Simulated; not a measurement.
## Run report: CsI, single-point calculation

- system: CsI (2 atoms in the cell)
- method: DFT, r2SCAN, PAW with the program's default frozen-core files, scalar-relativistic; levels at fixed fractional wave vectors of a strained or displaced cell, no spin polarisation

The structure derives from an entry of the Crystallography Open Database. It belongs to a series of runs on one base structure; here: under 4 GPa.

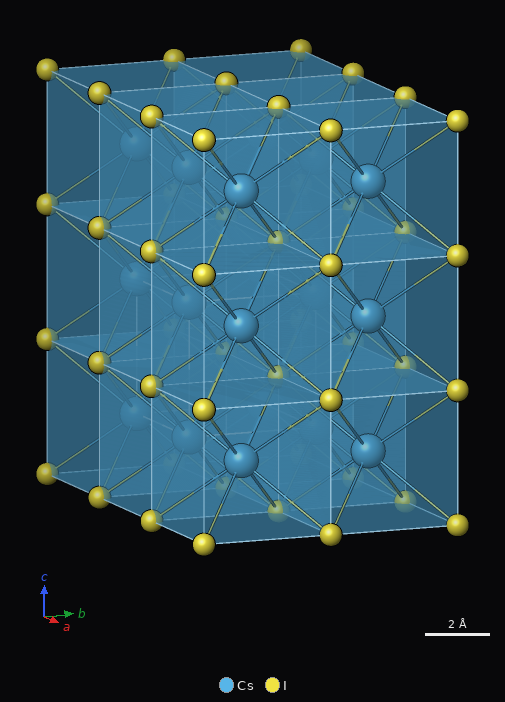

Fig. 1: The structure as given in the input (polyhedral view of the cell of the calculation, repeated 2 × 1 × 2, seen slightly off an axis; polyhedra are completed across the faces of the cell).

### Input file
```yaml
crystal:
  lattice:
    - [4.3169307837, 0.0, 0.0]
    - [0.0, 4.3169307837, 0.0]
    - [0.0, 0.0, 4.3169307837]
  atoms:
    - { symbol: Cs, position: [0.0, 0.0, 0.0] }
    - { symbol: I, position: [0.5, 0.5, 0.5] }
kpoints:
  mp_grid: { grid: [6, 6, 6] }
scf:
  occupations: { method: fixed }
  convergence: { dr2_threshold: 1.0e-10 }
hamiltonian:
  xc: r2scan
  pseudopotentials: { kind: paw }
output:
  forces: true
  stress: true
  eigenstates:
    kpoints:
      - [0.0, 0.0, 0.0]
      - [0.0, 0.5, 0.5]
      - [0.5, 0.0, 0.5]
      - [0.5, 0.5, 0.0]
      - [-0.5, -0.5, -0.5]
      - [0.0, -0.5, 0.0]
      - [0.0, 0.0, -0.5]
      - [-0.5, 0.0, 0.0]
  eigenvalues: true
```

Launch command:
```bash
dft run input.yaml --threads 1 --pin off --max-ram 3072MiB --backend cpu --events-out ev --progress --plain --runs-dir out
```

### Output
```
Engine: dft, x86_64-unknown-linux-gnu
Pseudopotentials: kind: paw
Pseudopotential: Cs, paw, valence charge 9, recommended cutoff 500 eV (meta_gga), Cs.paw
Pseudopotential: I, paw, valence charge 17, recommended cutoff 500 eV (meta_gga), I.paw
Functional definition: r2SCAN
  parameter k0 = 0.174
  parameter k1 = 0.065
  parameter a1 = 4.9479
  exchange = r2scan_x(k0 = k0, k1 = k1, a1 = a1)
  correlation = r2scan_c
Crystal: 2 atoms, lattice volume = 80.450 Å³
Basis set: ecut = 500 eV, 2007 PW (Γ), exchange–correlation on 128×128×128 points (64 copies of the dense FFT grid, shifted against one another)
Bands: 17, of which v1, the nominal top of the filled ones, is band 13 counted from 1 (12 counted from 0)
Symmetry: 48 space group operations
Space group: Pm-3m (ITA 221), of the structure as read, at distance tolerance 4.3e-5 Å
k-points: 20 of 216
Non-local potential: Cs, projectors of the file, l = 0: 3, l = 1: 2, l = 2: 2, l = 3: 2
Non-local potential: I, projectors of the file, l = 0: 2, l = 1: 2, l = 2: 2, l = 3: 2
PAW form: soft (Blöchl's): semilocal exchange-correlation on the pseudo side does not see the compensation charge
PAW frozen core: Cs, regenerated for the run's functional (the file was generated under x = pbe(κ = 0.804, μ = 0.2195149727645171), c = pbe(β = 0.06672455060314922))
PAW frozen core: I, regenerated for the run's functional (the file was generated under x = pbe(κ = 0.804, μ = 0.2195149727645171), c = pbe(β = 0.06672455060314922))
PAW one-centre angular grid: Cs, 302 points (default); XC on 160 Gauss nodes
PAW one-centre angular grid: I, 590 points (default); XC on 160 Gauss nodes
Initial density: superposition of atomic densities (neutral atoms: chi_scale 0, normalization atom), corrected by the library's trained network
Initial wavefunctions: pseudopotential atomic-orbital guess
Functional: x = r2scan, c = r2scan; τ floored in thin density (d = 2e-4 eV/Å³)
SCF iter   1: F=—  HF=-13217.312500 eV  |F-HF|=—  |Δ(HF+E_count)|=         —  Δρ=2.69e-3  dr2=6.82e-3  dr2_τ=9.94e-4  ethr=1.77e-3  ⟨swp⟩=5.3  Hψ=1584  notcnv=0  defer=38
preconditioner: auto → Resta (q_TF=auto, 2.260 Å⁻¹)  ε∞=2.7  [insulator: Δε(μ)=4.361 eV  Ē_g=11.850 eV  n_scr=18 (ndim 8)  ℏωp=15.5 eV  f_vac=0.000  ε∞_Penn≈2.7]
SCF iter   2: F=—  HF=-13217.329474 eV  |F-HF|=—  |Δ(HF+E_count)|=   1.70e-2  Δρ=1.45e-3  dr2=2.08e-3  dr2_τ=6.82e-5  ethr=2.62e-5  ⟨swp⟩=3.0  Hψ=741  notcnv=0  defer=38
SCF iter   3: F=—  HF=-13217.328949 eV  |F-HF|=—  |Δ(HF+E_count)|=   5.26e-4  Δρ=3.82e-4  dr2=1.18e-4  dr2_τ=7.76e-6  ethr=8.00e-6  ⟨swp⟩=3.0  Hψ=686  notcnv=0  defer=37
SCF iter   4: F=—  HF=-13217.328897 eV  |F-HF|=—  |Δ(HF+E_count)|=   5.20e-5  Δρ=1.61e-4  dr2=1.72e-5  dr2_τ=1.43e-6  ethr=4.53e-7  ⟨swp⟩=2.0  Hψ=643  notcnv=0  defer=37
SCF iter   5: F=—  HF=-13217.328911 eV  |F-HF|=—  |Δ(HF+E_count)|=   1.46e-5  Δρ=4.64e-5  dr2=2.14e-6  dr2_τ=8.00e-8  ethr=6.61e-8  ⟨swp⟩=2.0  Hψ=600  notcnv=0  defer=34
SCF iter   6: F=—  HF=-13217.328910 eV  |F-HF|=—  |Δ(HF+E_count)|=   1.46e-6  Δρ=7.96e-6  dr2=7.14e-8  dr2_τ=8.21e-10  ethr=8.22e-9  ⟨swp⟩=2.0  Hψ=600  notcnv=0  defer=29
SCF iter   7: F=—  HF=-13217.328910 eV  |F-HF|=—  |Δ(HF+E_count)|=   3.04e-8  Δρ=1.00e-6  dr2=1.01e-9  dr2_τ=1.36e-11  ethr=2.75e-10  ⟨swp⟩=2.0  Hψ=600  notcnv=0  defer=29
SCF iter   8: F=-13217.328910 eV  HF=-13217.328910 eV  |F-HF|=1.64e-11  |Δ(HF+E_count)|=  3.64e-10  Δρ=1.25e-7  dr2=1.56e-11  dr2_τ=1.78e-13  ethr=1.00e-12  ⟨swp⟩=8.2  Hψ=2097  notcnv=0
SCF 1 converged in 8 iterations: F = -13217.328910 eV  dr2 = 1.56e-11
  greatest PAW one-centre occupation: 0.999 electrons in one spin orbital (limit 2), on the I atom at site 1 (counted from 0), in its partial waves of l = 2
```

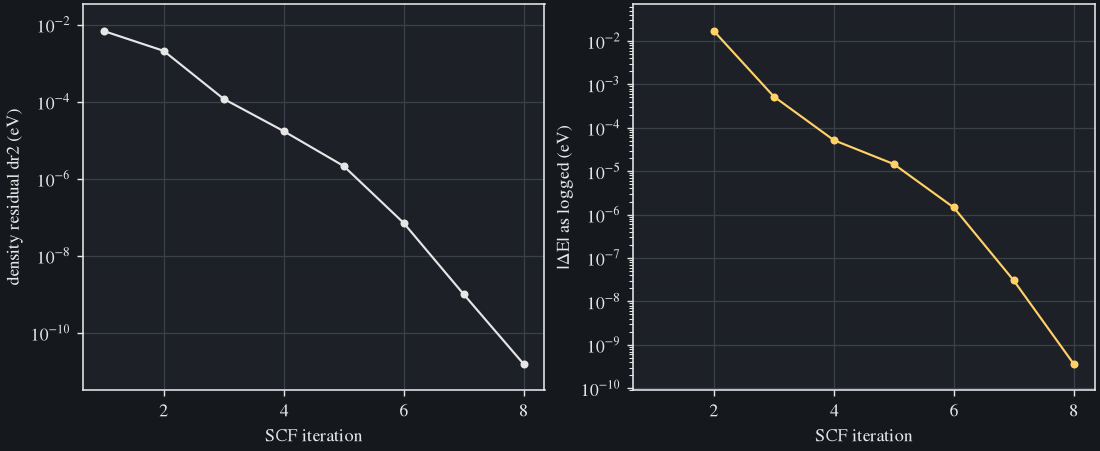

Fig. 2: Convergence of the self-consistent field: density residual dr2 and size of the energy change against the SCF iteration. The residual falls at every step.

```
NSCF: frozen V_eff on 8 k-points
SCF converged after 8 iterations
Free energy (F): -13217.328910 eV
Harris-Foulkes:  -13217.328910 eV  (|F-HF|=1.64e-11)
Internal energy: -13217.328910 eV  (E = F + TS)
E sigma→0 (E₀):  -13217.328910 eV
Fermi energy:    5.385159 eV
--- Per-component energies (eV) ---
  E_band       = -410.790146
  E_kinetic    = 334.230213
  E_local      = -2254.735344  (includes V_loc(G=0)·N_el)
  E_nonlocal   = -60.591197
  E_hartree    = 1142.165095
  E_xc         = -285.553203
  E_vxc        = -279.858346  (∫ρ·V_xc dr)
  E_paw        = -9932.831693  (= ΣΔE_a)
  E_vpaw       = -448.750148  (= ΣTr[D̂ρ^β])
  E_aug_tail   = -0.000031  (compensation charges beyond the density's cutoff)
  E_vtau       = 14.584363  (kinetic-family band-sum trace: ∫τ·v_τ [+ j·A + Jᵃ·Aᵃ] dr)
  E_ewald      = -2160.135683
  E_core_change = 0.122932  (= ΣΔE_core)
  E_smearing   = -0.000000  (= −TS)
  E_closure    = 0.000000  (closes the sum)
  Σ components = -13217.328910   (vs F -13217.328910, Δ=0.00e0)
--- Forces (eV/Å), atoms counted from 1 ---
  atom   1  Cs    -0.00000000     0.00000000     0.00000000
  atom   2  I      0.00000000    -0.00000000     0.00000000
  max |Σ_I F_I| component: 9.87e-29 eV/Å
--- Stress (GPa, compression-positive) ---
        3.988737       0.000000       0.000000
        0.000000       3.988737       0.000000
        0.000000       0.000000       3.988737
  P = ⅓ Tr σ = 3.9887 GPa (39.887 kbar)
--- Band table (eV; the first three rows and the last of 20) ---
  k-point 0: bands = ["-38.4669", "-38.4669", "-38.4669", "-38.4640", "-38.4640", "-15.3984", "-5.8675", "-1.7105", "-1.7105", "-1.7105", "5.3570", "5.3570", "5.3570", "9.6984", "9.6984", "10.7668", "14.1544"]
  k-point 1: bands = ["-38.4670", "-38.4670", "-38.4669", "-38.4640", "-38.4639", "-15.3843", "-5.8880", "-1.7499", "-1.6796", "-1.6796", "4.7448", "5.2819", "5.2819", "9.8931", "10.4267", "11.5130", "14.0447"]
  k-point 2: bands = ["-38.4670", "-38.4670", "-38.4669", "-38.4640", "-38.4636", "-15.3558", "-5.9357", "-1.7959", "-1.6159", "-1.6159", "3.8066", "5.1275", "5.1275", "10.4394", "12.0949", "12.9015", "13.4039"]
  k-point 19: bands = ["-38.4671", "-38.4671", "-38.4671", "-38.4632", "-38.4632", "-15.2496", "-5.4202", "-2.0984", "-2.0984", "-2.0984", "3.6003", "3.6003", "3.6003", "13.7961", "13.7961", "13.7961", "14.8185"]
```

### Key numbers

```json
{"quantity": "outcome", "value": "converged"}
{"quantity": "space group (tolerance 0.01 Å)", "value": "Pm-3m (221)"}
{"quantity": "electrons treated", "value": "26"}
{"quantity": "free energy", "value": "−13217.3289 eV"}
{"quantity": "Fermi energy", "value": "5.385 eV"}
{"quantity": "gap on the k-point mesh", "value": "4.31 eV"}
{"quantity": "pressure", "value": "3.99 GPa"}
{"quantity": "largest force (length of the vector)", "value": "under 0.001 eV/Å"}
{"quantity": "hardware", "value": "1 thread of Intel Xeon (Granite Rapids), 64 GiB of memory available, shared host"}
{"quantity": "wall time", "value": "3.5 s"}
{"quantity": "peak memory", "value": "0.51 GiB"}
```
